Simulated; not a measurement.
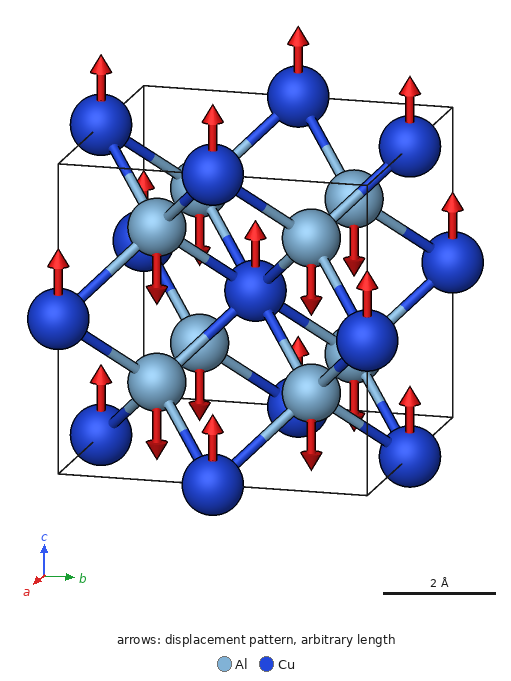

Normal modes of a crystal of Al$_{2}$Cu at 1.02 times its rest volume, at the zone centre. The optical levels lie at 256 (×3), 276 (×3) cm⁻¹. One mode is drawn. Displacements are drawn as red arrows; their common scale and sign are arbitrary. The picture is a ball-and-stick view of the conventional cell (4 times the calculation's cell), seen slightly off an axis. Lengths and directions refer to the drawn axes.

Computed with an electronic-structure code, DFT PBEsol, scalar-relativistic, plane waves, PAW. Set-up: plane-wave cutoff 420 eV; k-point mesh 14 × 14 × 14; occupations fermi dirac; smearing width 0.15 eV; no spin polarisation.

The frequencies depend somewhat on the k-mesh and the smearing.

Question: To which level does it belong?

Answer: The level at 256 cm⁻¹. This is the T₁u mode (triply degenerate; one member of the set is drawn), the lowest optical level, infrared-active by symmetry. The Al sublattice moves against the Cu sublattice, along c; the kinetic energy is shared as Al 54 %, Cu 46 %. In this calculation the crystal has no gap, so free carriers would screen its infrared response.

Cost: the PBEsol phonon run behind this needed 51 s of wall time on one thread of Intel Xeon Platinum 8375C (Ice Lake), with a peak memory of 0.9 GiB. The command was `dft run input.yaml --threads 1 --pin off --max-ram 3072MiB --backend cpu --events-out ev --progress --plain --runs-dir out`. The host was shared with other jobs. The program was a development build.
